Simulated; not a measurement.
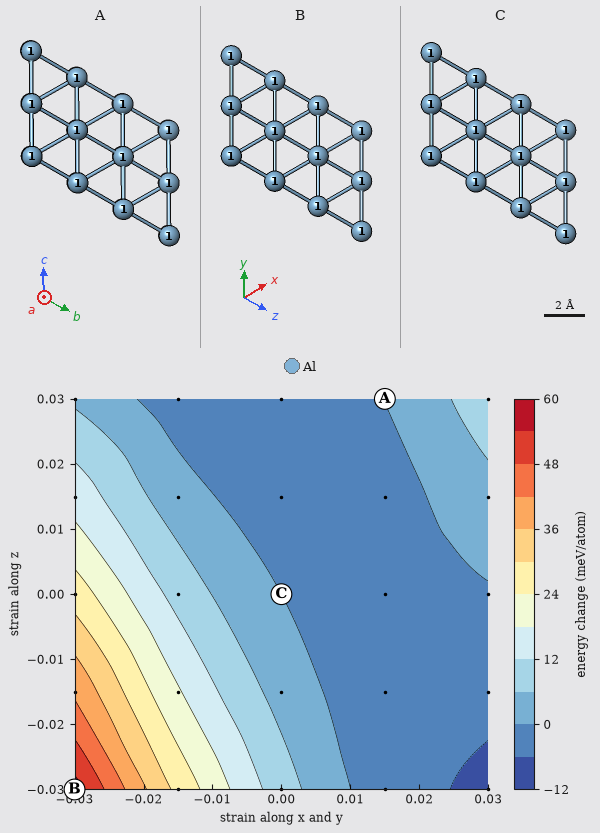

Energy scan for solid Al (Im-3m), in which the cell is strained equally along x and y and separately along z, with the atoms kept at their fractional coordinates. x, y and z are the Cartesian axes of the input. The map is interpolated between the computed points (dots). The lettered frames are marked on it. The picture is a ball-and-stick view of the cell of the calculation, repeated 2 × 3 × 2 with one cell outlined, seen along the a axis.

Theory: DFT PBEsol, scalar-relativistic, plane waves, PAW. Set-up: plane-wave cutoff 420 eV; k-point mesh 20 × 20 × 20; occupations gaussian; smearing width 0.15 eV; no spin polarisation. Energies (free energies at the smearing named) are counted from the cell as listed in its source, which wasn't relaxed.

Question: What does the map show?

Answer: In pairs of (strain along x and y; strain along z): the lowest computed point lies at (0.030, −0.030) (−7.7 meV/atom), the highest at (−0.030, −0.030) (56.4 meV/atom). It lies on the edge of the grid, so the true minimum may be outside the range scanned. The pressure runs from −3.8 GPa at (0.030, 0.030) to 11.3 GPa at (−0.030, −0.030). The frames lie at A (0.015, 0.030): 0.1 meV/atom, B (−0.030, −0.030): 56.4 meV/atom, C (0.000, 0.000): 0.0 meV/atom.

Time and hardware: 25 of the runs behind this (PBEsol single point) took 1 to 4 s of wall time each (median 2.4 s), on one thread of Intel Xeon Platinum 8488C (Sapphire Rapids) or Intel Xeon at 2.7 GHz. Launch command: `dft run input.yaml --threads 1 --pin off --max-ram 2560MiB --backend cpu --events-out ev --progress --plain --runs-dir out`. The hosts were shared with other jobs. The program was a development build.
